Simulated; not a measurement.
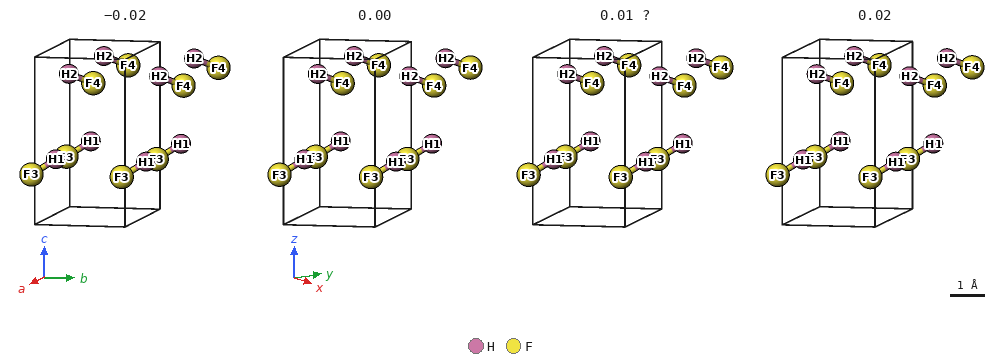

Energy scan for crystalline HF (Cmc2_1), in which the cell is strained along y alone, with the atoms kept at their fractional coordinates. x, y and z are the Cartesian axes of the input. The picture is a ball-and-stick view of the cell of the calculation, repeated 2 × 2 × 1 with one cell outlined, seen slightly off an axis.

Level of theory: DFT LDA, scalar-relativistic, plane waves, PAW. Settings: plane-wave cutoff 420 eV; k-point mesh 8 × 8 × 6; occupations gaussian; smearing width 0.05 eV; no spin polarisation. Energies (free energies at the smearing named) are counted from the cell as listed in its source, which wasn't relaxed.

```
 strain  ΔE (meV/atom)
−0.0200           0.05
−0.0150          −0.66
−0.0100          −0.86
−0.0050          −0.66
 0.0000           0.00
 0.0050           1.12
 0.0100              ?
 0.0150           4.58
 0.0175           5.72
 0.0200           6.93
```

### Estimate the missing energy from the other rows, and compare with the calculation.

A straight line between the two neighbours gives 2.85 meV/atom. A cubic through the four nearest rows (0.0000, 0.0050, 0.0150, 0.0175) gives, with Lagrange weights, (−0.1429)(0.00) + (0.6000)(1.12) + (1.0000)(4.58) + (−0.4571)(5.72) = 2.64 meV/atom. The calculation gives 2.63 meV/atom, so the cubic is 0.01 meV/atom too high and the straight line 0.22 meV/atom too high, as the curve bends upwards here.

The whole profile:

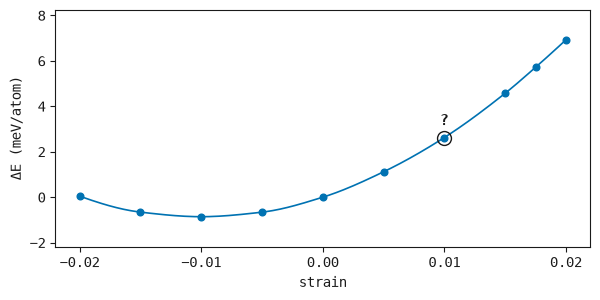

Timing: 10 of the runs behind this (LDA single point; inputs of 4 atoms) needed 2.5 to 2.6 s of wall time each (median 2.5 s), on one thread (processor not recorded). The program was a development build.
